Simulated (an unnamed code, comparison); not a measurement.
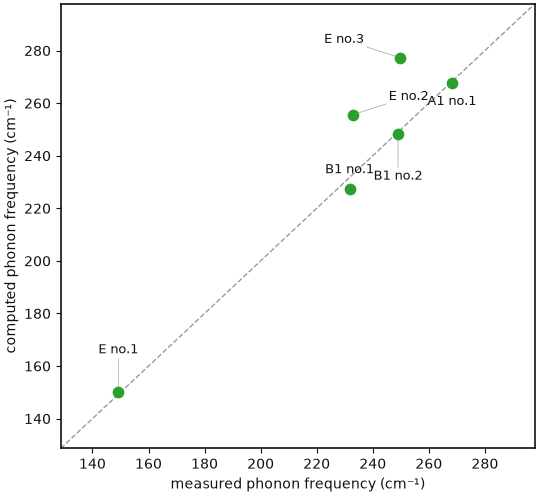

The picture above shows the comparison of calculated and measured values of the phonon frequency for NbAs, space group I4_1md (No. 109). The dashed line marks perfect agreement.

The given structure:
```xyz
4
Lattice="-1.7259 1.7259 5.8400 1.7259 -1.7259 5.8400 1.7259 1.7259 -5.8400" Properties=species:S:1:pos:R:3 pbc="T T T"
Nb    0.0000    0.0000    0.0000
Nb    0.0000    1.7258    2.9200
As    0.0000    0.0000    4.8589
As    1.7259    0.0000    1.9389
```

Method: density functional and related methods for the ideal system with static nuclei, beside a published experiment (unnamed code).

measurement temperature 300 K; method PBEsol; wave cutoff 420 eV; k mesh 18x18x18.

The measurement: polarized micro-Raman; bulk crystal.

Where a cell is printed it is the start; the values come from the cell relaxed at the level named.

**How well does the calculation follow the measurement?**

The mean deviation, computed less measured, is 7.6 cm⁻¹ and the mean absolute deviation 9.4 cm⁻¹.

**Which value is missed most?**

The largest miss is that of E no.3: 277.3 computed against 249.7 cm⁻¹ measured.

Notes kept with the whole set of runs made for this paper; some concern runs or levels that aren't shown here:
- The PBE, cutoff lowered to 240 eV run 'phonons' ended as timeout.
- The crystal is metallic or has a gap under 0.25 eV in these runs, so it is treated with smearing and without the long-range dipole term; phonons and elastic constants depend on mesh and smearing, which were not converged separately.
- The levels marked 'coarse k mesh' or 'cutoff lowered' are unconverged on purpose, to show what the saving costs.

Time and hardware: 12 of the runs behind this (unnamed code) needed 45 s to 48 min of wall time each (median 5.1 min), on 1 to 4 threads of various Arm Neoverse and Intel Xeon processors. Among them: PBE cell relaxation (3 runs, 4 atoms), 45 s to 7.2 min each on 1 to 2 threads; PBEsol cell relaxation (4 atoms), 3.7 min on 4 threads; PBE phonon run (2 runs), 4.3 to 23 min each on 1 to 2 threads; PBEsol phonon run, 48 min on 2 threads. Each time covers all that its run computed. The hosts were shared with other jobs. The unnamed code was a development build.
